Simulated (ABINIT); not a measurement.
## Phonons q calculation of InAs (part 2 of 3)

InAs (P6₃mc, 4 atoms in the cell); Kohn-Sham DFT of a periodic cell, PBEsol, JTH PAW PBE v2.0 sp, no spin polarisation (ABINIT 10.8.3); cutoff 272.11 eV, 4×4×2 k-mesh, fermi-dirac of 0.05 eV. The structure derives from a Materials Project entry. The settings are looser than a standard set-up, so the numbers are not reference values.

Geometry of the input (Å; fractional positions):
```
4.3312  0.0000  0.0000
-2.1656  3.7509  0.0000
0.0000  0.0000  7.1075
In 0.3333  0.6667  0.0006
In 0.6667  0.3333  0.5006
As 0.3333  0.6667  0.3749
As 0.6667  0.3333  0.8749
```

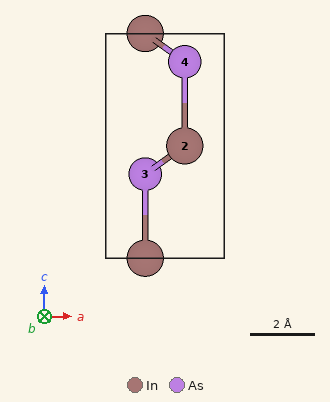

*The structure (ball-and-stick view of the cell of the calculation, along the b axis; atoms are numbered from 1 in the order of the input).*

The program's output, continued
```
--- !EnergyTerms
iteration_state     : {dtset: 1, }
comment             : Components of total free energy in Hartree
kinetic             :  5.86188116370928E+00
hartree             :  1.93395653595575E+00
xc                  : -1.99944574472697E+01
Ewald energy        : -1.55009693625823E+01
psp_core            :  2.66630467780380E+00
local_psp           : -5.24785180026327E+00
PAW spherical_terms :  1.32214754546961E+01
internal            : -1.70596607779503E+01
'-kT*entropy'       : -1.96785238019366E-04
total_energy        : -1.70598575631884E+01
total_energy_eV     : -4.64222373453339E+02
...

--- !EnergyTermsDC
iteration_state     : {dtset: 1, }
comment             : '"Double-counting" decomposition of free energy'
band_energy         : -3.31490085104953E+00
Ewald energy        : -1.55009693625823E+01
psp_core            :  2.66630467780380E+00
xc_dc               : -1.39219855667802E+01
PAW spherical_terms :  1.30118903262373E+01
internal            : -1.70596607763710E+01
'-kT*entropy'       : -1.96785238019366E-04
total_energy_dc     : -1.70598575616090E+01
total_energy_dc_eV  : -4.64222373410362E+02
...

--- !EnergyTermsWithPAWCore
iteration_state     : {dtset: 1, }
comment             : 'Components of total free energy, including PAW core contributions'
Total energy        : -1.62769654711950E+04
Total energy DC     : -1.62769654711934E+04
Total energy (eV)   : -4.42918794349182E+05
Total energy DC (eV): -4.42918794349139E+05
...

 Cartesian components of stress tensor (hartree/bohr^3)
  sigma(1 1)= -1.44527977E-05  sigma(3 2)=  0.00000000E+00
  sigma(2 2)= -1.44527958E-05  sigma(3 1)=  0.00000000E+00
  sigma(3 3)=  3.40933956E-06  sigma(2 1)= -4.63779633E-12

-Cartesian components of stress tensor (GPa)         [Pressure=  2.5004E-01 GPa]
- sigma(1 1)= -4.25215988E-01  sigma(3 2)=  0.00000000E+00
- sigma(2 2)= -4.25215933E-01  sigma(3 1)=  0.00000000E+00
- sigma(3 3)=  1.00306233E-01  sigma(2 1)= -1.36448679E-07

================================================================================
== DATASET  2 ==================================================================

--- !DatasetInfo
iteration_state: {dtset: 2, }
dimensions: {natom: 4, nkpt: 32, mband: 15, nsppol: 1, nspinor: 1, nspden: 1, mpw: 1192, }
cutoff_energies: {ecut:  10.0, pawecutdg:  20.0, }
electrons: {nelect:   1.60000000E+01, charge:   0.00000000E+00, occopt:   3.00000000E+00, tsmear:   1.83746611E-03, }
meta: {optdriver: 1, rfphon: 1, }
...

 mkfilename : getwfk/=0, take file _WFK from output of DATASET   1.

 Real(R)+Recip(G) space primitive vectors, cartesian coordinates (Bohr,Bohr^-1):
 R(1)=  8.1847169  0.0000000  0.0000000  G(1)=  0.1221789  0.0705400  0.0000000
 R(2)= -4.0923584  7.0881727  0.0000000  G(2)=  0.0000000  0.1410801  0.0000000
 R(3)=  0.0000000  0.0000000 13.4311979  G(3)=  0.0000000  0.0000000  0.0744535
 Unit cell volume ucvol=  7.7920674E+02 bohr^3
 Angles (23,13,12)=  9.00000000E+01  9.00000000E+01  1.20000000E+02 degrees
 setup1 : take into account q-point for computing boxcut.

 Coarse grid specifications (used for wave-functions):

 getcut: wavevector=  0.5000  0.0000  0.5000  ngfft=  27  27  40
         ecut(hartree)=     10.000   => boxcut(ratio)=   2.04219

 Fine grid specifications (used for densities):

 getcut: wavevector=  0.5000  0.0000  0.5000  ngfft=  36  36  60
         ecut(hartree)=     20.000   => boxcut(ratio)=   2.12476
--------------------------------------------------------------------------------

 ==>  initialize data related to q vector <==

 The list of irreducible perturbations for this q vector is:
    1)    idir= 1    ipert=   1
    2)    idir= 2    ipert=   1
    3)    idir= 3    ipert=   1
    4)    idir= 1    ipert=   3
    5)    idir= 2    ipert=   3
    6)    idir= 3    ipert=   3

================================================================================

 The perturbation idir=   1  ipert=   2 is
 symmetric of a previously calculated perturbation.
 So, its SCF calculation is not needed.

 The perturbation idir=   2  ipert=   2 is
 symmetric of a previously calculated perturbation.
 So, its SCF calculation is not needed.

 The perturbation idir=   3  ipert=   2 is
 symmetric of a previously calculated perturbation.
 So, its SCF calculation is not needed.

 The perturbation idir=   1  ipert=   4 is
 symmetric of a previously calculated perturbation.
 So, its SCF calculation is not needed.

 The perturbation idir=   2  ipert=   4 is
 symmetric of a previously calculated perturbation.
 So, its SCF calculation is not needed.

 The perturbation idir=   3  ipert=   4 is
 symmetric of a previously calculated perturbation.
 So, its SCF calculation is not needed.

--------------------------------------------------------------------------------
 Perturbation wavevector (in red.coord.)   0.500000  0.000000  0.500000
 Perturbation : displacement of atom   1   along direction   1
 The set of symmetries contains only one element for this perturbation.
 symkpt : not enough symmetry to change the number of k points.

--------------------------------------------------------------------------------

--------------------------------------------------------------------------------

 dfpt_looppert : total number of electrons, from k and k+q
  fully or partially occupied states are    1.600000E+01 and    1.600000E+01.
 Initialisation of the first-order wave-functions :
  ireadwf=   0

--- !BeginCycle
iteration_state: {dtset: 2, }
solver: {iscf: 7, nstep: 80, nline: 4, wfoptalg: 10, }
tolerances: {tolvrs: 1.00E-10, }
...

     iter   2DEtotal(Ha)        deltaE(Ha) residm    vres2
-ETOT  1   55.751585894979      2.241E+01 2.590E-01 2.794E+05
 ETOT  2   12.411043261517     -4.334E+01 3.356E-02 4.334E+04
 ETOT  3   7.2577993803483     -5.153E+00 1.945E-02 8.000E+03
 ETOT  4   6.3096224931520     -9.482E-01 4.171E-03 5.753E+02
 ETOT  5   6.2440298176233     -6.559E-02 1.118E-03 2.027E+01
 ETOT  6   6.2417163805248     -2.313E-03 2.385E-04 1.928E+00
 ETOT  7   6.2415344050505     -1.820E-04 1.165E-04 4.326E-01
 ETOT  8   6.2414494941189     -8.491E-05 2.979E-05 2.797E-02
 ETOT  9   6.2414461808758     -3.313E-06 1.836E-05 2.755E-03
 ETOT 10   6.2414457077337     -4.731E-07 4.742E-06 2.623E-04
 ETOT 11   6.2414456584207     -4.931E-08 3.001E-06 1.459E-05
 ETOT 12   6.2414456574510     -9.697E-10 7.940E-07 1.262E-06
 ETOT 13   6.2414456573411     -1.099E-10 5.042E-07 1.980E-07
 ETOT 14   6.2414456573049     -3.623E-11 1.347E-07 1.567E-08
 ETOT 15   6.2414456573029     -1.968E-12 8.578E-08 2.128E-09
 ETOT 16   6.2414456573029      7.105E-15 2.304E-08 2.618E-10
 ETOT 17   6.2414456573019     -1.016E-12 1.467E-08 3.515E-11

 At SCF step   17       vres2   =  3.52E-11 < tolvrs=  1.00E-10 =>converged.
================================================================================

 ----iterations are completed or convergence reached----

 Mean square residual over all n,k,spin=   53.617E-12; max=  14.672E-09

 2DEtotal=    0.6241445657E+01 Ha. Also 2DEtotal=    0.169838388514E+03 eV
    (2DErelax=   -2.7103613128E+01 Ha. 2DEnonrelax=    3.3345058785E+01 Ha)
    (  non-var. 2DEtotal :    6.2414440532E+00 Ha)

--------------------------------------------------------------------------------
 Perturbation wavevector (in red.coord.)   0.500000  0.000000  0.500000
 Perturbation : displacement of atom   1   along direction   2
 The set of symmetries contains only one element for this perturbation.
 symkpt : not enough symmetry to change the number of k points.

--------------------------------------------------------------------------------

--------------------------------------------------------------------------------

 dfpt_looppert : total number of electrons, from k and k+q
  fully or partially occupied states are    1.600000E+01 and    1.600000E+01.
 Initialisation of the first-order wave-functions :
  ireadwf=   0

--- !BeginCycle
iteration_state: {dtset: 2, }
solver: {iscf: 7, nstep: 80, nline: 4, wfoptalg: 10, }
tolerances: {tolvrs: 1.00E-10, }
...

     iter   2DEtotal(Ha)        deltaE(Ha) residm    vres2
-ETOT  1   9.0219022137297     -1.476E+01 1.629E-01 1.235E+04
 ETOT  2   5.2288666998220     -3.793E+00 1.137E-02 1.833E+03
 ETOT  3   4.6703199449640     -5.585E-01 3.202E-03 5.984E+01
 ETOT  4   4.6558209759267     -1.450E-02 1.465E-04 1.757E+00
 ETOT  5   4.6555353307931     -2.856E-04 1.774E-04 9.477E-02
 ETOT  6   4.6555252032160     -1.013E-05 9.230E-06 8.781E-03
 ETOT  7   4.6555241448534     -1.058E-06 1.215E-05 5.369E-04
 ETOT  8   4.6555241178155     -2.704E-08 6.830E-07 4.083E-05
 ETOT  9   4.6555241171271     -6.884E-10 8.921E-07 3.518E-06
 ETOT 10   4.6555241171074     -1.966E-11 5.089E-08 3.133E-07
 ETOT 11   4.6555241171060     -1.439E-12 6.626E-08 2.745E-08
 ETOT 12   4.6555241171056     -4.263E-13 3.813E-09 2.496E-09
 ETOT 13   4.6555241171054     -1.279E-13 4.967E-09 2.232E-10
 ETOT 14   4.6555241171054      0.000E+00 8.527E-09 2.004E-11

 At SCF step   14       vres2   =  2.00E-11 < tolvrs=  1.00E-10 =>converged.
================================================================================

 ----iterations are completed or convergence reached----

 Mean square residual over all n,k,spin=   21.959E-12; max=  85.274E-10

 2DEtotal=    0.4655524117E+01 Ha. Also 2DEtotal=    0.126683264928E+03 eV
    (2DErelax=   -1.9128418383E+01 Ha. 2DEnonrelax=    2.3783942500E+01 Ha)
    (  non-var. 2DEtotal :    4.6555282009E+00 Ha)

--------------------------------------------------------------------------------
 Perturbation wavevector (in red.coord.)   0.500000  0.000000  0.500000
 Perturbation : displacement of atom   1   along direction   3
 Found     2 symmetries that leave the perturbation invariant.
 symkpt : the number of k-points, thanks to the symmetries,
 is reduced to    20 .

--------------------------------------------------------------------------------

--------------------------------------------------------------------------------

 dfpt_looppert : total number of electrons, from k and k+q
  fully or partially occupied states are    1.600000E+01 and    1.600000E+01.
 Initialisation of the first-order wave-functions :
  ireadwf=   0

--- !BeginCycle
iteration_state: {dtset: 2, }
solver: {iscf: 7, nstep: 80, nline: 4, wfoptalg: 10, }
tolerances: {tolvrs: 1.00E-10, }
...

     iter   2DEtotal(Ha)        deltaE(Ha) residm    vres2
-ETOT  1   66.923057386748     -5.656E+00 8.289E-01 2.868E+05
 ETOT  2   21.041225450681     -4.588E+01 5.693E-02 4.430E+04
 ETOT  3   15.573129979164     -5.468E+00 1.895E-01 7.884E+03
 ETOT  4   14.634681495776     -9.384E-01 6.912E-03 5.928E+02
 ETOT  5   14.563819111065     -7.086E-02 7.182E-04 2.111E+01
 ETOT  6   14.561407629304     -2.411E-03 3.053E-04 2.983E+00
 ETOT  7   14.561107269712     -3.004E-04 2.051E-05 4.205E-01
 ETOT  8   14.561015141983     -9.213E-05 2.320E-05 4.245E-02
 ETOT  9   14.561008084756     -7.057E-06 2.566E-06 2.326E-03
 ETOT 10   14.561007711682     -3.731E-07 2.327E-06 2.428E-04
 ETOT 11   14.561007646080     -6.560E-08 2.880E-07 1.203E-05
 ETOT 12   14.561007645222     -8.582E-10 2.724E-07 1.535E-06
 ETOT 13   14.561007645113     -1.091E-10 3.543E-08 1.840E-07
 ETOT 14   14.561007645086     -2.667E-11 3.415E-08 2.350E-08
 ETOT 15   14.561007645076     -9.436E-12 4.542E-09 1.721E-09
 ETOT 16   14.561007645077      4.619E-13 4.404E-09 3.859E-10
 ETOT 17   14.561007645075     -1.833E-12 5.903E-10 6.339E-11

 At SCF step   17       vres2   =  6.34E-11 < tolvrs=  1.00E-10 =>converged.
================================================================================

 ----iterations are completed or convergence reached----

 Mean square residual over all n,k,spin=   26.018E-13; max=  59.035E-11

 2DEtotal=    0.1456100765E+02 Ha. Also 2DEtotal=    0.396225203161E+03 eV
    (2DErelax=   -5.8018420018E+01 Ha. 2DEnonrelax=    7.2579427663E+01 Ha)
    (  non-var. 2DEtotal :    1.4560995116E+01 Ha)

--------------------------------------------------------------------------------
 Perturbation wavevector (in red.coord.)   0.500000  0.000000  0.500000
 Perturbation : displacement of atom   3   along direction   1
 The set of symmetries contains only one element for this perturbation.
 symkpt : not enough symmetry to change the number of k points.

--------------------------------------------------------------------------------

--------------------------------------------------------------------------------

 dfpt_looppert : total number of electrons, from k and k+q
  fully or partially occupied states are    1.600000E+01 and    1.600000E+01.
 Initialisation of the first-order wave-functions :
  ireadwf=   0

--- !BeginCycle
iteration_state: {dtset: 2, }
solver: {iscf: 7, nstep: 80, nline: 4, wfoptalg: 10, }
tolerances: {tolvrs: 1.00E-10, }
...

     iter   2DEtotal(Ha)        deltaE(Ha) residm    vres2
-ETOT  1   353.68083733984      2.104E+02 3.296E-01 1.948E+06
 ETOT  2   57.489772286266     -2.962E+02 9.510E-02 3.171E+05
 ETOT  3   8.6670447573058     -4.882E+01 8.239E-02 1.542E+04
 ETOT  4   6.6586130892404     -2.008E+00 1.737E-02 1.139E+03
 ETOT  5   6.5419005947158     -1.167E-01 4.492E-03 1.094E+02
 ETOT  6   6.5305213863342     -1.138E-02 2.934E-03 1.416E+01
 ETOT  7   6.5290683083055     -1.453E-03 7.416E-04 1.243E+00
 ETOT  8   6.5289423756741     -1.259E-04 4.639E-04 1.315E-01
 ETOT  9   6.5289303406309     -1.204E-05 1.148E-04 9.266E-03
 ETOT 10   6.5289296431154     -6.975E-07 7.611E-05 8.888E-04
 ETOT 11   6.5289295674075     -7.571E-08 1.911E-05 6.883E-05
 ETOT 12   6.5289295611701     -6.237E-09 1.279E-05 7.256E-06
 ETOT 13   6.5289295605262     -6.440E-10 3.269E-06 8.307E-07
 ETOT 14   6.5289295604621     -6.409E-11 2.178E-06 8.855E-08
 ETOT 15   6.5289295604486     -1.344E-11 5.640E-07 6.788E-09
 ETOT 16   6.5289295604487      5.684E-14 3.737E-07 1.301E-09
 ETOT 17   6.5289295604474     -1.307E-12 9.766E-08 1.513E-10
 ETOT 18   6.5289295604527      5.286E-12 6.441E-08 3.027E-11

 At SCF step   18       vres2   =  3.03E-11 < tolvrs=  1.00E-10 =>converged.
================================================================================

 ----iterations are completed or convergence reached----

 Mean square residual over all n,k,spin=   31.832E-11; max=  64.408E-09
```

Time and hardware: the ABINIT run behind this took 6 min on one thread of Arm Neoverse V2. Command: `abinit run.abi > log 2>&1`. The host was shared with other jobs, which can slow a run.
